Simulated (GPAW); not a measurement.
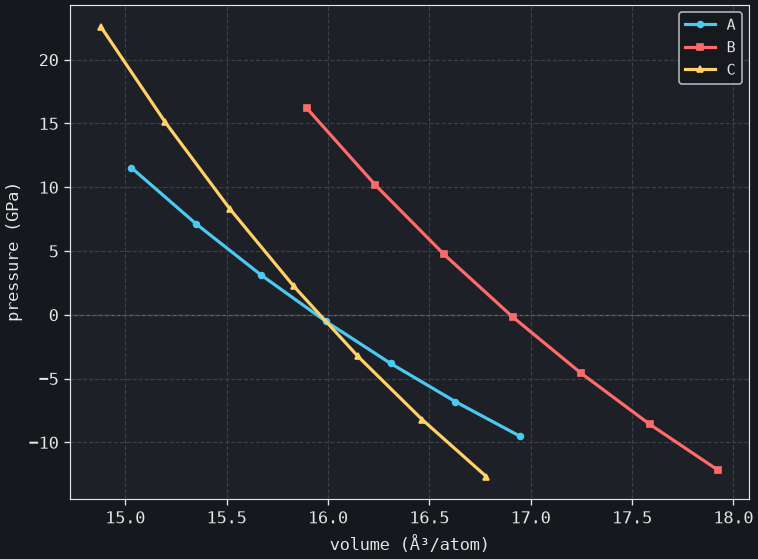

The picture above shows the pressure against volume, with one curve for each compound, for MoW, NbW and TiMo (all in space group Cmmm (No. 65)). The labels are replaced by letters.

Computed with GPAW 26.7.0: PAW DFT in plane waves, on a grid or in atomic orbitals, no spin polarisation; energies at scaled volumes of the given cell, shape and fractions fixed, counted from the fit's minimum, third-order Birch-Murnaghan fit. Level: PBE.

- k mesh: 10×10×6
- occupations: Fermi–Dirac
- smearing width: 0.05 eV
- potentials: GPAW PAW data sets (gpaw data 1.2.1)
- wave cutoff: 600 eV

Which letter stands for which compound?

A: TiMo; B: NbW; C: MoW.

Limits of the calculation: the atomic fractions, and in a volume scan the shape, are frozen while scaling, which makes layered, chain and framework solids too stiff.

Time and hardware: 3 timed runs behind this (PBE equation of state; inputs of 2 atoms) took 6 to 15 min of wall time each, on one thread of Arm Neoverse V2 or Intel Xeon at 2.5 GHz (Skylake/Cascade Lake). The hosts were shared with other jobs.
